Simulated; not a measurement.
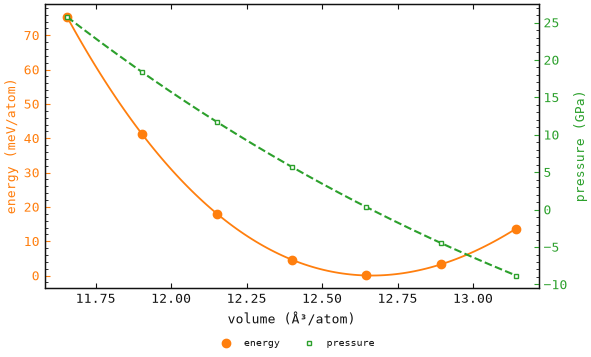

The picture above shows the energy and pressure against volume for SiRu, space group Pm-3m (No. 221).

Cell as given: a = 2.916 Å, b = 2.916 Å, c = 2.916 Å, α = 90.00°, β = 90.00°, γ = 90.00°; 2 atoms.

Computed with an electronic-structure code: all-electron LAPW DFT, no spin polarisation; energies at scaled volumes of the given cell, shape and fractions fixed, counted from the fit's minimum, third-order Birch-Murnaghan fit. Level: PBE.

k mesh 9×9×9; occupations Fermi–Dirac; smearing width 0.05 eV; potentials all electron LAPW, scalar relativistic; program settings basis error eV/atom 0.0005.

Question: What equilibrium volume and bulk modulus follow from the curve?

Answer: A third-order Birch–Murnaghan fit gives V0 = 12.66 Å³/atom, B0 = 259 GPa and B′ = 4.4.

Question: Read off the course of the pressure.

Answer: It falls from 25.76 GPa at volume 11.66 Å³/atom to −8.81 GPa at 13.14 Å³/atom, and changes sign near 12.66 Å³/atom.

The PBE equation of state behind this (2 atoms in its input) took 46 s of wall time on one thread of Arm Neoverse V1. The host was shared, so the time is rough. The program was a development build.
